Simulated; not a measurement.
System: zincblende BP, space group F-43m, 2 atoms in the primitive cell.

Space group F-43m (No. 216). a = 4.538 Å, b = 4.538 Å, c = 4.538 Å, α = 90.00°, β = 90.00°, γ = 90.00°
```csv
atom,site,symmetry,x,y,z
P,4c,-43m,0.2500,0.2500,0.2500
B,4a,-43m,0.0000,0.0000,0.0000
```

Level of theory: revPBE, built-in PAW, no spin polarisation, no spin-orbit coupling, 10×10×10 k mesh, 420 eV cutoff.

What will the band structure look like? The path is Γ–X–W–K–Γ–L–U–W–L–K|U–X.

The bands leave a gap. The gap along this path is 1.26 eV and indirect, from the valence-band top at Γ to the conduction-band bottom between Γ and X; the smallest direct gap is 3.40 eV, at Γ. At X the lowest conduction band lies only 0.08 eV higher. Three bands meet at the valence-band top at Γ: it is triply degenerate (spin aside). The direct gaps are 5.46 eV at X, 5.68 eV at K and 5.68 eV at U.

The PAW data sets were made with another functional. LDA, GGA and most meta-GGA functionals understate gaps. The cell is at 3 GPa in this functional.

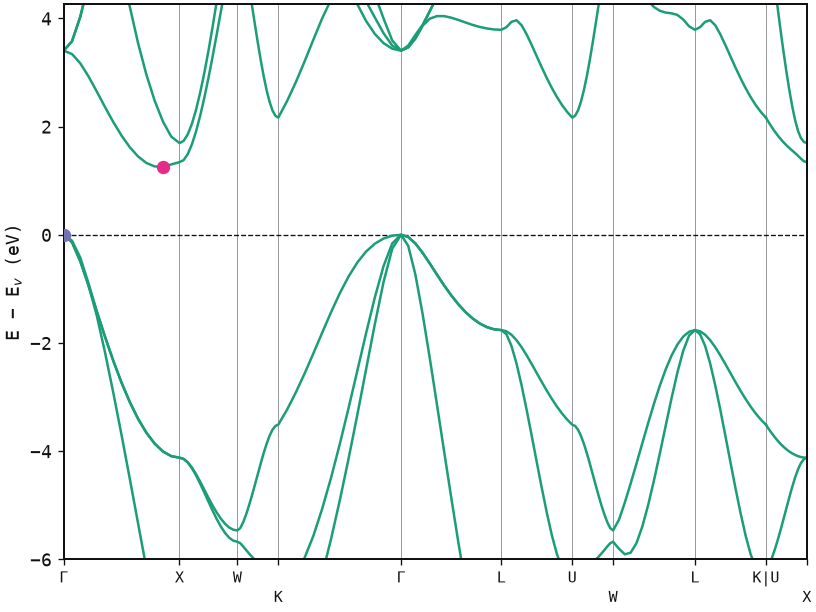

Band structure. Energies are counted from the top of the valence band.

Time and hardware: the revPBE band structure behind this (2 atoms in its input) needed 1.4 s (wall time) on 2 threads of Intel Xeon Platinum 8375C (Ice Lake), with a peak memory of 0.34 GiB. Command: `dft run input.yaml --threads 2 --pin off --max-ram 5632MiB --backend cpu --events-out ev --progress --plain --runs-dir out`. The host was shared, and the program was a development build.
